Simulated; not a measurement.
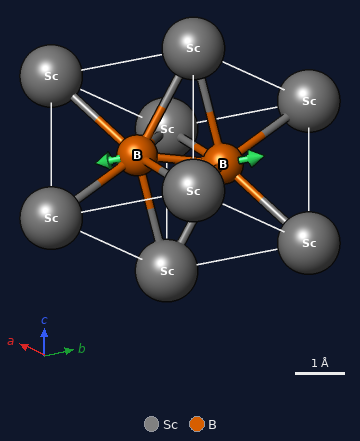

One vibrational mode of a crystal of ScB2 at the zone centre. Displacements are drawn as green arrows; their common scale and sign are arbitrary. A ball-and-stick model of the cell of the calculation, seen from a free direction.

Computed with DFT PBEsol, scalar-relativistic, plane waves, PAW.

The input:
```yaml
crystal:
  lattice:
    - [3.1251321309, 0.0, 0.0]
    - [-1.5625660655, 2.7064438156, 0.0]
    - [0.0, 0.0, 3.4881916001]
  atoms:
    - { symbol: Sc, position: [0.0, 0.0, 0.0] }
    - { symbol: B, position: [0.3333333333, 0.6666666667, 0.5] }
    - { symbol: B, position: [0.6666666667, 0.3333333333, 0.5] }
basis:
  ecutwfc: 420
kpoints:
  mp_grid: { grid: [18, 18, 12] }
hamiltonian:
  xc: pbesol
scf:
  occupations: { method: fermi_dirac, width: 0.15 }
output:
  eigenvalues: true
phonons:
  method: dfpt
  eigenvectors: true
```

Run as
```bash
dft run input.yaml --threads 1 --pin off --max-ram 3072MiB --backend cpu --events-out ev --progress --plain --runs-dir out
```

The frequencies depend somewhat on the k-mesh and the smearing.

### What mode is this, and where does it lie in the spectrum?

This is the E₂g mode (doubly degenerate; one member of the set is drawn) at 23.3 THz, the highest optical level, Raman-active by symmetry. The Sc atoms stay at rest; atoms of one kind move against one another, with no net shift of their sublattice; it stretches short B–B bonds (1.80 Å).

A run of the PBEsol phonon calculation behind this took 71 s of wall time on one thread of Arm Neoverse V2, with a peak memory of 1.1 GiB. The host was shared, and the program was a development build.
